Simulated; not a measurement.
**Molecular dynamics of BN (charge −0.5)**

System: BN (F-43m, 2 atoms in the cell, total charge −0.5).
Method: DFT PBE, scalar-relativistic, plane waves, PAW.

The structure derives from a Materials Project entry. It belongs to a series of runs on one base structure; here: input drawn at random.

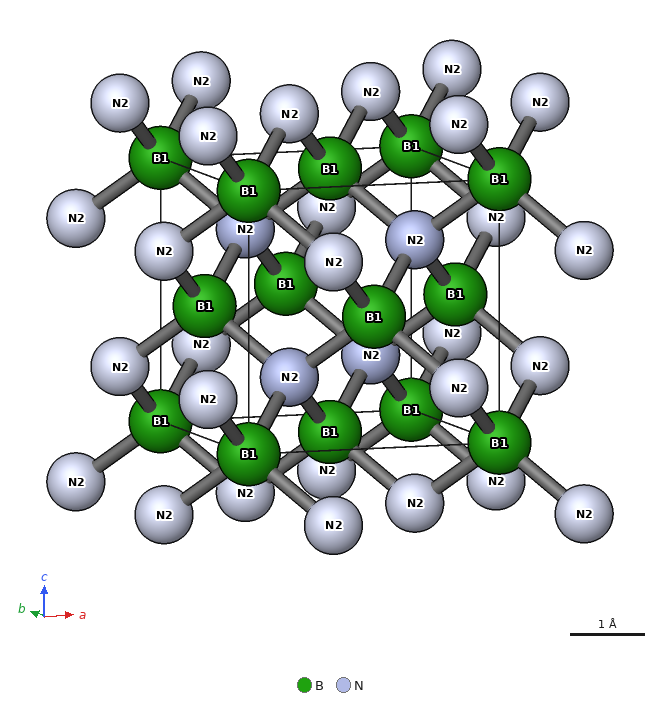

*The input geometry (ball-and-stick view of the cell 4 times as large as that of the calculation, set on its symmetry axes, seen slightly off an axis; neighbours outside the cell are drawn fainter; atoms are numbered from 1 in the order of the input).*

Near neighbours in the crystal (not all of them lie inside the picture): B has 4 N at 1.57 Å; N has 4 B at 1.57 Å.

### Input
```yaml
crystal:
  lattice:
    - [0.0, 1.813001, 1.813001]
    - [1.813001, 0.0, 1.813001]
    - [1.813001, 1.813001, 0.0]
  atoms:
    - { symbol: B, position: [0.0, 0.0, 0.0] }
    - { symbol: "N", position: [0.75, 0.75, 0.75] }
total_charge: -0.5
basis:
  ecutwfc: 420
kpoints:
  mp_grid: { grid: [12, 12, 12] }
hamiltonian:
  xc: pbe
scf:
  occupations: { method: gaussian, width: 0.1 }
  max_iter: 79
output:
  forces: true
  stress: true
  eigenvalues: true
relax:
  adjacent_minimum: "off"
  f_tol: 0.02
magnetization:
  spin_polarized: true
  initial_magnetization: 0.0
md:
  timestep: 0.5
  n_steps: 6
  ensemble: nvt_nose_hoover
  temperature: 100
  initial_velocities: maxwell_boltzmann
  seed: 92
```

Machine: 1 CPU thread, shared host.

Command:
```bash
dft run input.yaml --threads 1 --pin off --max-ram 1331MiB --backend cpu --events-out ev --progress --plain --runs-dir out
```

### What the program printed
```
Error: YAML parse error: relax, md: an input makes one kind of run: give each of these sections an input of its own (the manual's quickstart, § A run on a saved structure, says how one follows another)
```

### Outcome

- outcome: refused by the program
- space group of the start (tolerance 0.01 Å): F-43m (216)

### What went wrong

The program refused the input: “YAML parse error: relax, md: an input makes one kind of run: give each of these sections an input of its own (the manual's quickstart, § A run on a saved structure, says how one follows another)”

Timing: the PBE relaxation behind this (2 atoms in its input) lasted 0.02 s of wall time on one thread (processor not recorded). The program was a development build.
